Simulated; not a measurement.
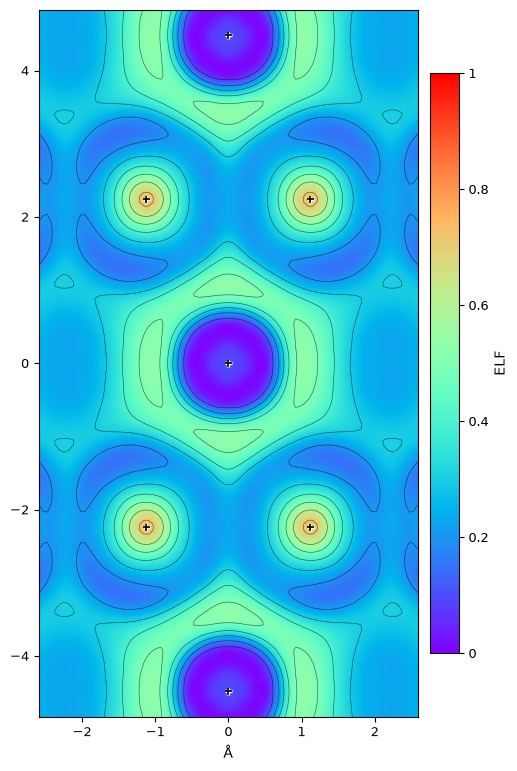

The electron localisation function on a plane through atoms (crosses mark nuclei in the plane).

The calculation used DFT r2SCAN, scalar-relativistic, plane waves, PAW.

Candidates:
A. TaSi₂, a = 5.63 Å, b = 5.63 Å, c = 5.63 Å, α = 90.00°, β = 90.00°, γ = 90.00°. Space group Pn-3m; started from the cuprite_224 prototype, which need not be the ambient phase.
B. Ni₂Ge, a = 3.98 Å, b = 3.98 Å, c = 5.04 Å, α = 90.00°, β = 90.00°, γ = 120.00°. Space group P6₃/mmc; a cell that goes back to a database of computed crystals (as listed there, or changed since), not necessarily the ambient phase; started from the database_194 prototype, which need not be the ambient phase; computed without spin polarisation.
C. AlNi₃, a = 4.48 Å, b = 4.48 Å, c = 4.48 Å, α = 90.00°, β = 90.00°, γ = 90.00°. Space group Pm-3n; started from the A15_223 prototype, which need not be the ambient phase; spin-polarised.

Question: Which candidate gave the map?

Answer: Candidate C: AlNi₃ on the (100) plane of the conventional cell, which holds Al and Ni. Ni–Ni (2.24 Å): the ELF is about 0.25 at the midpoint (no localised pair shows between them). Al–Ni (2.51 Å): the ELF is about 0.40 at the midpoint.

Timing: 3 timed runs behind this (r2SCAN cell relaxation; inputs of 6 to 8 atoms) took 31 s to 2.6 min of wall time each, on one thread of AMD EPYC 9R45 (Zen 5) or Intel Xeon Platinum 8488C (Sapphire Rapids). Launch command: `dft run input.yaml --threads 1 --pin off --max-ram 3072MiB --backend cpu --events-out ev --progress --plain --runs-dir out`. The hosts were shared with other jobs. The program was a development build.
